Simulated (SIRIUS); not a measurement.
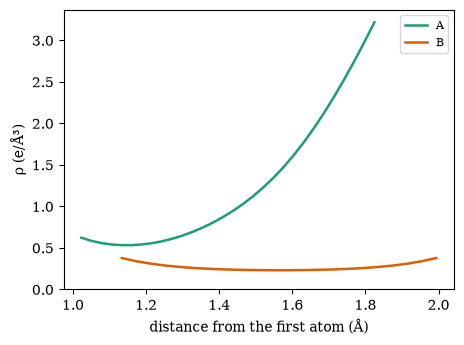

*TaN. Electron density along straight lines between neighbouring atoms. The curves leave out the atomic cores.*

Space group Fm-3m; a cell that goes back to a database of computed crystals (as listed there, or changed since), not necessarily the ambient phase.

Computed with Kohn-Sham DFT of a periodic cell, PBE, all-electron FP-LAPW in SIRIUS 7.12.0.

Input

```
{
  "control": {
    "processing_unit": "cpu",
    "std_evp_solver_name": "lapack",
    "gen_evp_solver_name": "lapack",
    "verbosity": 2,
    "print_forces": true,
    "ortho_rf": true,
    "use_second_variation": true,
    "rmt_max": 3.0,
    "num_bands_to_print": 24,
    "save_wf": true
  },
  "parameters": {
    "electronic_structure_method": "full_potential_lapwlo",
    "xc_functionals": ["XC_GGA_X_PBE", "XC_GGA_C_PBE"],
    "core_relativity": "dirac",
    "valence_relativity": "koelling_harmon",
    "num_fv_states": 25,
    "smearing": "fermi_dirac",
    "smearing_width": 0.0018374661,
    "pw_cutoff": 24,
    "gk_cutoff": 4.55,
    "lmax_apw": 13,
    "lmax_rho": 8,
    "lmax_pot": 8,
    "num_mag_dims": 0,
    "auto_rmt": 0,
    "ngridk": [10, 10, 10],
    "shiftk": [0, 0, 0],
    "num_dft_iter": 80,
    "energy_tol": 1e-07,
    "density_tol": 1e-05,
    "use_symmetry": true
  },
  "settings": {"tol_ne": 1e-10},
  "iterative_solver": {"type": "exact"},
  "mixer": {"type": "anderson", "beta": 0.5, "max_history": 8},
  "unit_cell": {
    "lattice_vectors": [[0.0, 4.1787948431, 4.1787948431], [4.1787948431, 0.0, 4.1787948431], [4.1787948431, 4.1787948431, 0.0]],
    "atom_types": ["N", "Ta"],
    "atom_files": {"N": "N.json", "Ta": "Ta.json"},
    "atoms": {"N": [[0.0, 0.0, 0.0]], "Ta": [[0.5, 0.5, 0.5]]}
  }
}
```

Command:

```sh
OMP_NUM_THREADS=1 sirius.scf --input=sirius_start.json --output=start.json
OMP_NUM_THREADS=1 sirius.scf --input=sirius.json --output=output.json --task=1
OMP_NUM_THREADS=1 sirius.scf --input=sirius_bands.json --output=bands_out.json --task=2
```

Below, planes, directions and counts refer to the conventional cell (a = 4.42 Å, b = 4.42 Å, c = 4.42 Å, α = 90.00°, β = 90.00°, γ = 90.00°).

### Which curve belongs to which contact (Ta–N and Ta–Ta)? The first atom named is at distance zero.

Curve A: Ta–N (2.21 Å): ρ is about 0.54 e/Å³ halfway. Curve B: Ta–Ta (3.13 Å): ρ is about 0.23 e/Å³ halfway.

Run time: a run of the PBE band structure behind this (2 atoms in its input) needed 2.1 min (wall time) on one thread of Arm Neoverse V1. The host was shared with other jobs.
